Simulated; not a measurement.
System: CoSi₂, space group Fm-3m (No. 225).

Structure:
```
CELL_PARAMETERS angstrom
0.00000 2.68250 2.68250
2.68250 0.00000 2.68250
2.68250 2.68250 0.00000
ATOMIC_POSITIONS crystal
Co 0.00000 0.00000 0.00000
Si 0.25000 0.25000 0.25000
Si 0.75000 0.75000 0.75000
```

Input of one of the runs behind the figure:
```
crystal:
  lattice:
    - [0.0, 2.6914120256, 2.6914120256]
    - [2.6914120256, 0.0, 2.6914120256]
    - [2.6914120256, 2.6914120256, 0.0]
  atoms:
    - { symbol: Co, position: [0.0, 0.0, 0.0], spin: 2.0 }
    - { symbol: Si, position: [0.25, 0.25, 0.25] }
    - { symbol: Si, position: [0.75, 0.75, 0.75] }
magnetization:
  spin_polarized: true
kpoints:
  mp_grid: { grid: [11, 11, 11] }
scf:
  occupations: { method: fermi_dirac, width: 0.05 }
hamiltonian:
  xc: pbe
  pseudopotentials: { kind: all_electron, datasets: crystal }
output:
  forces: true
  stress: true
  eigenvalues: true
  efg: { contact_densities: true }
```

Launched with:
```bash
dft run input.yaml --threads 1 --pin off --max-ram 4096MiB --backend cpu --events-out ev --progress --plain --runs-dir out
```

Computed with an electronic-structure code: periodic Kohn-Sham DFT of a crystal at fixed atoms, scaled to the stated factor times the given cell; pressure positive in compression. Level: PBE, collinear spin. The state reached is without moments.

method all-electron PAW; relativity scalar; k mesh 11×11×11; occupations Fermi–Dirac; smearing width 0.05 eV; nucleus Gaussian.

V(given) is 12.87 Å³/atom.

Predict the pressure against V/V(given). The V/V(given) takes the values 0.94, 0.96, 0.98, 0.99, 1.01, 1.02, 1.04, 1.06.

The pressure falls from 12.1 GPa at V/V(given) 0.94 to −9.5 GPa at 1.06, and changes sign near 1.00. The volume at zero pressure from a fit of the pressures is 12.8 Å³/atom. The bulk modulus from that fit is 179 GPa.

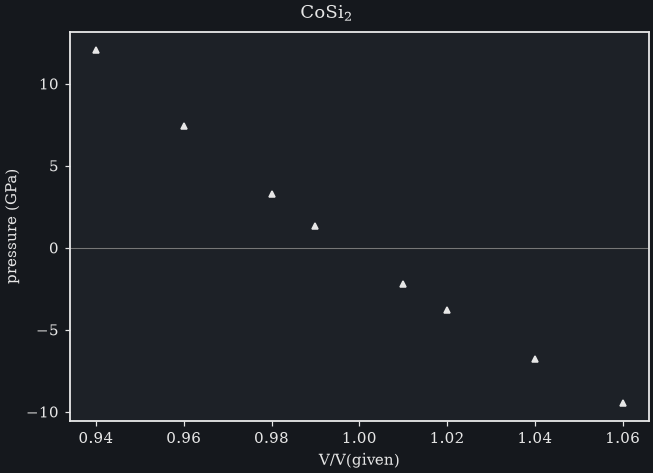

Caveats: the moment on Co can depend on the start.

Cost: 8 timed runs behind this (inputs of 3 atoms) needed 12 to 25 s of wall time each (median 15 s), on one thread of Intel Xeon 6975P-C (Granite Rapids) or Intel Xeon Platinum 8581C (Emerald Rapids). The hosts were shared, and the program was a development build.
